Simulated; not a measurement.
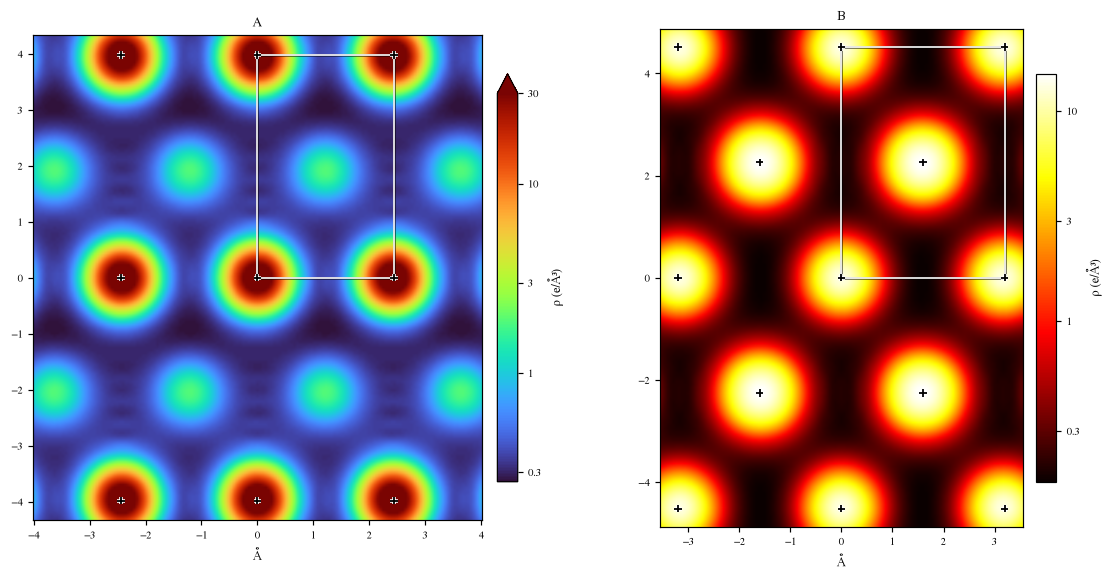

The valence electron density of 2 systems, each on a plane through atoms (crosses mark nuclei in the plane).

The calculation used Kohn-Sham DFT of a periodic cell, r2SCAN, built-in PAW.

System 1: Co, the (100) plane of the conventional cell. Space group P-3m1; a structure from a database of computed crystals, not necessarily the ambient phase; not relaxed (largest force 0.4 eV/Å); computed pressure about 12 GPa in this cell; spin-polarised.

```
Co
1.0
     2.43659    0.00000    0.00000
    -1.21829    2.11015    0.00000
     0.00000    0.00000    3.98034
Co
2
Cartesian
  0.0000 1.4068 2.9460
  1.2183 0.7034 1.0343
```

System 2: InRh, the (101) plane of the conventional cell. Space group Pm-3m.

```
CELL_PARAMETERS angstrom
3.19600 0.00000 0.00000
0.00000 3.19600 0.00000
0.00000 0.00000 3.19600
ATOMIC_POSITIONS crystal
In 0.50000 0.50000 0.50000
Rh 0.00000 0.00000 0.00000
```

Match each panel to its system.

Answer. Panel A is system 1, Co: the plane holds Co. Co–Co (2.44 Å): the density is about 0.39 e/Å³ at the midpoint. Panel B is system 2, InRh: the plane holds In and Rh. In–Rh (2.77 Å): ρ is about 0.29 e/Å³ halfway.

Of two timed runs behind this (r2SCAN single point; inputs of 2 atoms), the shorter took 5.8 s of wall time and the longer 46 s, on 2 threads of Intel Xeon at 2.5 GHz (Skylake/Cascade Lake). Launch command: `dft run input.yaml --threads 2 --pin off --max-ram 5632MiB --backend cpu --events-out ev --progress --plain --runs-dir out`. The hosts were shared with other jobs. The program was a development build.
